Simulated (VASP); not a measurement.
**Geometry relaxation, with input and output: ZnSe (part 2 of 2)**

The same run, continued: ZnSe (F-43m, 2 atoms in the cell); Kohn-Sham DFT of a periodic cell, PBE, VASP PAW PBE potentials, recommended, no spin polarisation (VASP 6.6.1); cutoff 600 eV, 8×8×8 k-mesh, Gaussian smearing of 0.03 eV. The structure derives from an entry of the Crystallography Open Database.

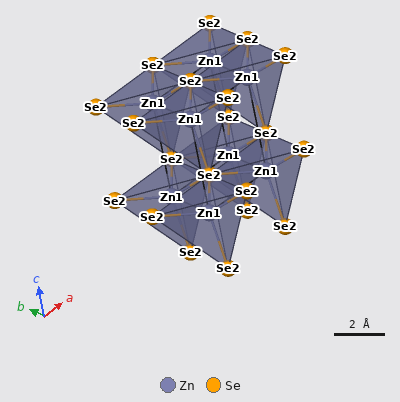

**Figure 1.** The geometry at step 1 of the log (polyhedral view of the cell of the calculation, seen slightly off an axis; polyhedra are completed across the faces of the cell; atoms are numbered from 1 in the order of the input).

### Parts of OUTCAR, continued
```
------------------------ aborting loop because EDIFF is reached ----------------------------------------

  FORCE on cell =-STRESS in cart. coord.  units (eV):
  Direction    XX          YY          ZZ          XY          YZ          ZX
  --------------------------------------------------------------------------------------
  -------------------------------------------------------------------------------------
  Total       -0.0220380     -0.0220380     -0.0220380     -0.0000000     -0.0000000      0.0000000
  in kB       -0.7460268     -0.7460268     -0.7460268     -0.0000000     -0.0000000      0.0000000
  external PRESSURE =      -0.7460268 kB  Pullay stress =       0.0000000 kB

 VOLUME and BASIS-vectors are now :
 -----------------------------------------------------------------------------
  energy-cutoff  :      600.00
  volume of cell :       47.33
      direct lattice vectors                 reciprocal lattice vectors
     0.000000000  2.870996915  2.870996915    -0.174155534  0.174155534  0.174155534
     2.870996915  0.000000000  2.870996915     0.174155534 -0.174155534  0.174155534
     2.870996915  2.870996915  0.000000000     0.174155534  0.174155534 -0.174155534

 POSITION                                       TOTAL-FORCE (eV/Angst)
 -----------------------------------------------------------------------------------
      0.00000      0.00000      0.00000        -0.000000     -0.000000     -0.000000
      1.43550      1.43550      1.43550         0.000000      0.000000      0.000000
 -----------------------------------------------------------------------------------
    total drift:                                0.000000      0.000000      0.000000

  FREE ENERGIE OF THE ION-ELECTRON SYSTEM (eV)
  ---------------------------------------------------
  free  energy   TOTEN  =        -6.0323451616 eV

  energy  without entropy=       -6.0323451616  energy(sigma->0) =       -6.03234516

--------------------------------------- Ionic step        2  -------------------------------------------

 number of electron      18.0000015 magnetization

 Free energy of the ion-electron system (eV)
  ---------------------------------------------------
  ext. energy  EPLUGINS =         0.00000000
  ---------------------------------------------------
  free energy    TOTEN  =        -6.03236661 eV

  energy without entropy =       -6.03236661  energy(sigma->0) =       -6.03236661

 E-fermi :   1.4369     XC(G=0):  -9.1511     alpha+bet : -6.9397

 val. band max:        1.2985329957   @ k =   0.0000   0.0000   0.0000
 cond. band min:       2.4396277510   @ k =   0.0000   0.0000   0.0000
 fundamental gap:      1.1410947553
 Fermi energy:         1.4368649752

 k-point     1 :       0.0000    0.0000    0.0000
  band No.  band energies     occupation
      1     -11.7270      2.00000
      2      -5.1185      2.00000
      3      -5.1185      2.00000
      4      -5.1185      2.00000
      5      -4.7819      2.00000
      6      -4.7819      2.00000
      7       1.2985      2.00000
      8       1.2985      2.00000
      9       1.2985      2.00000
     10       2.4396      0.00000
     11       7.1088      0.00000
     12       7.1088      0.00000
     13       7.1088      0.00000

 k-point     2 :       0.1250    0.0000    0.0000
  band No.  band energies     occupation
      1     -11.6335      2.00000
      2      -5.1094      2.00000
      3      -5.1039      2.00000
      4      -5.1039      2.00000
      5      -4.7831      2.00000
      6      -4.7831      2.00000
      7       0.0033      2.00000
      8       1.1568      2.00000
      9       1.1568      2.00000
     10       3.4359      0.00000
     11       7.0269      0.00000
     12       7.3502      0.00000
     13       7.3502      0.00000

 k-point     3 :       0.2500    0.0000    0.0000
  band No.  band energies     occupation
      1     -11.3917      2.00000
      2      -5.0720      2.00000
      3      -5.0720      2.00000
      4      -5.0510      2.00000
      5      -4.7817      2.00000
      6      -4.7817      2.00000
      7      -1.6545      2.00000
      8       0.8524      2.00000
      9       0.8524      2.00000
     10       3.9467      0.00000
     11       7.7168      0.00000
     12       7.7168      0.00000
     13       7.7614      0.00000

 k-point     4 :       0.3750    0.0000    0.0000
  band No.  band energies     occupation
      1     -11.1222      2.00000
      2      -5.0463      2.00000
      3      -5.0463      2.00000
      4      -4.8652      2.00000
      5      -4.7721      2.00000
      6      -4.7721      2.00000
      7      -3.0231      2.00000
      8       0.5861      2.00000
      9       0.5861      2.00000
     10       3.8534      0.00000
     11       7.7442      0.00000
     12       7.7442      0.00000
     13       9.1794      0.00000

 k-point     5 :       0.5000    0.0000    0.0000
  band No.  band energies     occupation
      1     -11.0005      2.00000
      2      -5.0380      2.00000
      3      -5.0380      2.00000
      4      -4.7653      2.00000
      5      -4.7653      2.00000
      6      -4.6363      2.00000
      7      -3.6936      2.00000
      8       0.4841      2.00000
      9       0.4841      2.00000
     10       3.7752      0.00000
     11       7.6837      0.00000
     12       7.6837      0.00000
     13       9.7674      0.00000

 [... the levels of 18 k-points are left out ...]

 k-point    24 :      -0.3750    0.2500    0.1250
  band No.  band energies     occupation
      1     -10.8795      2.00000
      2      -5.0207      2.00000
      3      -4.9891      2.00000
      4      -4.8084      2.00000
      5      -4.7750      2.00000
      6      -4.5898      2.00000
      7      -3.3875      2.00000
      8      -0.9835      2.00000
      9      -0.0742      2.00000
     10       5.4145      0.00000
     11       6.8748      0.00000
     12       8.6105      0.00000
     13       9.8472      0.00000

 [... further k-points ...]

------------------------ aborting loop because EDIFF is reached ----------------------------------------

  FORCE on cell =-STRESS in cart. coord.  units (eV):
  Direction    XX          YY          ZZ          XY          YZ          ZX
  --------------------------------------------------------------------------------------
  -------------------------------------------------------------------------------------
  Total       -0.0023066     -0.0023066     -0.0023066      0.0000000      0.0000000     -0.0000000
  in kB       -0.0782068     -0.0782068     -0.0782068      0.0000000      0.0000000     -0.0000000
  external PRESSURE =      -0.0782068 kB  Pullay stress =       0.0000000 kB

 VOLUME and BASIS-vectors are now :
 -----------------------------------------------------------------------------
  energy-cutoff  :      600.00
  volume of cell :       47.25
      direct lattice vectors                 reciprocal lattice vectors
     0.000000000  2.869470735  2.869470735    -0.174248162  0.174248162  0.174248162
     2.869470735  0.000000000  2.869470735     0.174248162 -0.174248162  0.174248162
     2.869470735  2.869470735  0.000000000     0.174248162  0.174248162 -0.174248162

 POSITION                                       TOTAL-FORCE (eV/Angst)
 -----------------------------------------------------------------------------------
      5.73894      5.73894      5.73894        -0.000000     -0.000000     -0.000000
      1.43474      1.43474      1.43474         0.000000      0.000000      0.000000
 -----------------------------------------------------------------------------------
    total drift:                                0.000000      0.000000      0.000000

  FREE ENERGIE OF THE ION-ELECTRON SYSTEM (eV)
  ---------------------------------------------------
  free  energy   TOTEN  =        -6.0323666118 eV

  energy  without entropy=       -6.0323666118  energy(sigma->0) =       -6.03236661

 reached required accuracy - stopping structural energy minimisation
```

### CONTCAR
```
ZnSe
   1.00000000000000
     0.0000000000000000    2.8694707346729462    2.8694707346729462
     2.8694707346729462    0.0000000000000000    2.8694707346729462
     2.8694707346729462    2.8694707346729462    0.0000000000000000
  Zn              Se
     1     1
Direct
     1.0000000000000000    1.0000000000000000    1.0000000000000000
     0.2500000000000000    0.2500000000000000    0.2500000000000000

  0.00000000E+00  0.00000000E+00  0.00000000E+00
  0.00000000E+00  0.00000000E+00  0.00000000E+00
```

### Trajectory as extended XYZ (Å, eV, eV/Å), 2 frames, from step=0 to step=1
```
2
Lattice="0.0000 2.8710 2.8710 2.8710 0.0000 2.8710 2.8710 2.8710 0.0000" Properties=species:S:1:pos:R:3:forces:R:3 step=0 energy=-6.03235
Zn    0.0000    0.0000    0.0000    0.0000   0.0000   0.0000
Se    1.4355    1.4355    1.4355    0.0000   0.0000   0.0000
2
Lattice="0.0000 2.8695 2.8695 2.8695 0.0000 2.8695 2.8695 2.8695 0.0000" Properties=species:S:1:pos:R:3:forces:R:3 step=1 energy=-6.03237
Zn    5.7389    5.7389    5.7389    0.0000   0.0000   0.0000
Se    1.4347    1.4347    1.4347    0.0000   0.0000   0.0000
```

The run was set up as follows.

### INCAR
```
ALGO = Normal ; EDIFF = 1E-7
EDIFFG = -0.005 ; ENCUT = 600
GGA = PE ; IBRION = 2
ISIF = 3 ; ISMEAR = 0
LASPH = T ; LCHARG = F
LREAL = F ; LWAVE = F
NELM = 80 ; NSW = 90
PREC = Accurate ; SIGMA = 0.03
```

### KPOINTS
```
k-points
0
Gamma
  8 8 8
```

### POSCAR
```
ZnSe                                    
1.0
   -0.0000000000      2.8709969153      2.8709969153
    2.8709969153      0.0000000000      2.8709969153
    2.8709969153      2.8709969153     -0.0000000000
  Zn              Se            
     1     1
Direct
     1.0000000000000000    0.0000000000000000    0.0000000000000000
     0.2500000000000000    0.2500000000000000    0.2500000000000000
```

Run as:
```bash
cat potpaw_PBE.64/Zn/POTCAR potpaw_PBE.64/Se/POTCAR > POTCAR
mpirun -np 1 vasp_std > vasp.out
```

### Key numbers

```json
{"quantity": "outcome", "value": "converged"}
{"quantity": "space group (tolerance 0.01 Å)", "value": "F-43m (216)"}
{"quantity": "electrons treated", "value": "18"}
{"quantity": "free energy", "value": "−6.0324 eV"}
{"quantity": "Fermi energy", "value": "1.437 eV"}
{"quantity": "gap on the k-point mesh", "value": "1.14 eV"}
{"quantity": "pressure", "value": "−0.01 GPa"}
{"quantity": "final volume", "value": "47.25 Å³"}
{"quantity": "largest force (length of the vector) at the end", "value": "under 0.001 eV/Å"}
{"quantity": "final cell", "value": "a = 4.058 Å, b = 4.058 Å, c = 4.058 Å, α = 60.00°, β = 60.00°, γ = 60.00°"}
{"quantity": "hardware", "value": "1 thread of Intel Xeon @ 2.90GHz (Ice Lake), 64 GiB of memory available, shared host"}
{"quantity": "wall time", "value": "35 s"}
{"quantity": "peak memory", "value": "0.19 GiB"}
```
